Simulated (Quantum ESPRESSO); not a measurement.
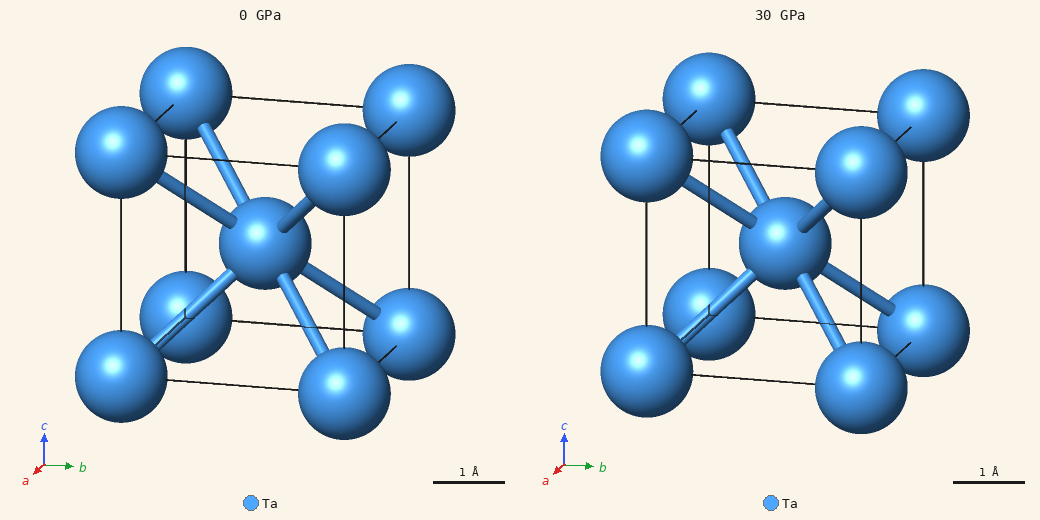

Ta, body-centred cubic (W type), space group Im-3m (No. 229), relaxed (cell and atoms) under a series of hydrostatic pressures; the conventional cell is drawn at the lowest and the highest, to one scale (sticks follow a distance rule). The start was a structure as deposited in the Crystallography Open Database.

Alike in all runs: Quantum ESPRESSO 7.5; functional PBE; potentials SSSP 1.3 efficiency PBE; cutoff 857 eV; k mesh 11 × 11 × 11 on the run's cell of 1 atom; occupations fermi-dirac, width 0.05 eV; no spin polarisation; no spin-orbit coupling.

| pressure (GPa) | volume (Å³/atom) | a (Å) |
| --- | --- | --- |
| 0.0 | 18.226 | 3.316 |
| 2.0 | 18.044 | 3.305 |
| 5.0 | 17.787 | 3.289 |
| 10.0 | 17.398 | 3.265 |
| 20.0 | ? | ? |
| 30.0 | 16.185 | 3.187 |

Q: What equation of state do the given rows imply, and what volume does it predict for the missing row?

A: The fit gives V0 = 18.22 Å³/atom, B0 = 195 GPa and B0′ = 4.4, which puts the volume at 20.0 GPa at 16.74 Å³/atom. The run gave volume 16.740 Å³/atom; a 3.223 Å.

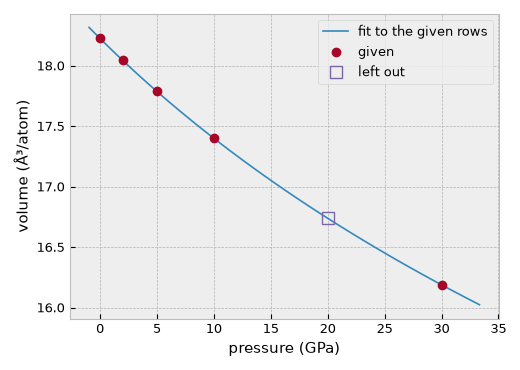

Volume against pressure, with the fit. The structure was kept in its own symmetry, so a change to another phase within this range wouldn't be seen.

Caveat: spin-orbit coupling is left out, which matters for Ta, if less for volumes and forces than for levels.

Run times: 6 timed runs behind this (PBE cell relaxation) took 38 to 74 s of wall time each (median 54 s), on one thread of Arm Neoverse V1. Launch command: `OMP_NUM_THREADS=1 pw.x -in pw.in > pw.out`. The hosts were shared with other jobs, which can slow a run.
